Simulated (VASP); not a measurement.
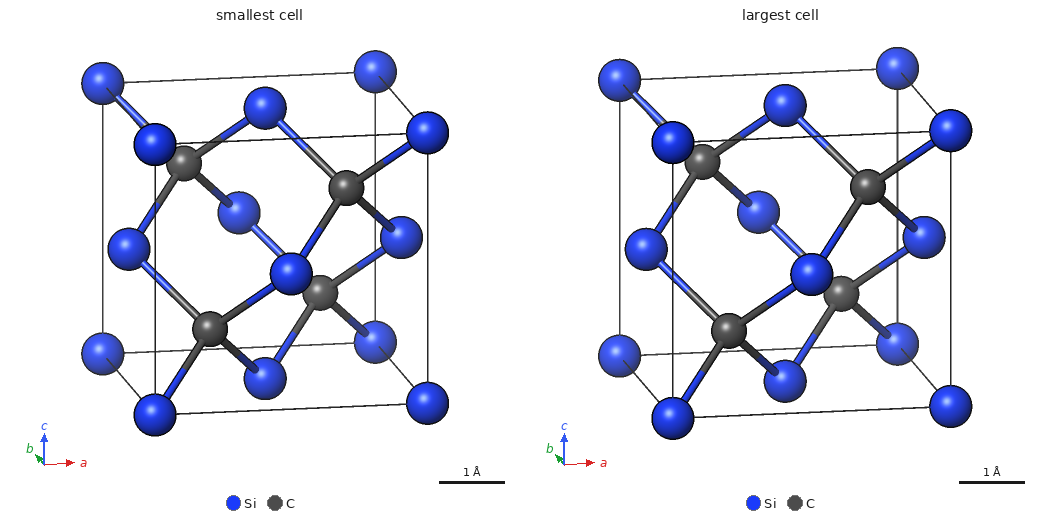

SiC, zinc blende type, space group F-43m (No. 216), relaxed (cell and atoms, zero pressure) with nine functionals; the smallest and the largest of the relaxed conventional cells are drawn to one scale (sticks follow a distance rule). The start was a structure as deposited in the Crystallography Open Database.

Alike in all runs: VASP 6.6.1; cutoff 600 eV; k mesh 10 × 10 × 10 on the run's cell of 2 atoms; occupations fermi-dirac, width 0.05 eV; no spin polarisation; no spin-orbit coupling. LDA runs use LDA potentials, the others PBE ones.

| level | volume (Å³/atom) | a (Å) | gap (eV) |
| --- | --- | --- | --- |
| PBEsol | ? | ? | ? |
| r2SCAN | 10.32 | 4.354 | 1.72 |
| BLYP | 10.76 | 4.415 | 1.73 |
| AM05 | 10.32 | 4.355 | 1.23 |
| vdW-DF-cx | 10.42 | 4.369 | 1.32 |
| PBE | 10.49 | 4.378 | 1.37 |
| LDA | 10.15 | 4.331 | 1.29 |
| rev-vdW-DF2 | 10.44 | 4.371 | 1.40 |
| optB88-vdW | 10.50 | 4.380 | 1.55 |

Q: Fill in the row of PBEsol.

A: Volume 10.35 Å³/atom; a 4.358 Å; gap 1.23 eV. That is between AM05 and vdW-DF-cx in volume.

Q: Order the levels by the relaxed volume, smallest first.

A: LDA (10.15 Å³/atom), r2SCAN and AM05 (10.32 Å³/atom), PBEsol (10.35 Å³/atom), vdW-DF-cx (10.42 Å³/atom), rev-vdW-DF2 (10.44 Å³/atom), PBE (10.49 Å³/atom), optB88-vdW (10.50 Å³/atom), BLYP (10.76 Å³/atom). Rows within a few tenths of a per cent can't be told apart.

Gaps are the least found on the k-mesh, which can miss the band edges.

Caveat: rows whose functional differs from that of their potentials carry a shift in pressure and volume, which can reorder them.

Time and hardware: 9 timed runs behind this (inputs of 2 atoms) took 6 to 57 s of wall time each (median 21 s), on one MPI rank of Intel Xeon 6975P-C (Granite Rapids). For example: PBEsol cell relaxation, 6 s; PBE cell relaxation, 11 s; AM05 cell relaxation, 12 s; vdW-DF-cx cell relaxation, 51 s; optB88-vdW cell relaxation, 53 s; r2SCAN cell relaxation, 57 s. Launch command: `mpirun -np 1 vasp_std > vasp.out`. This isn't a like-for-like benchmark. The hosts were shared with other jobs.
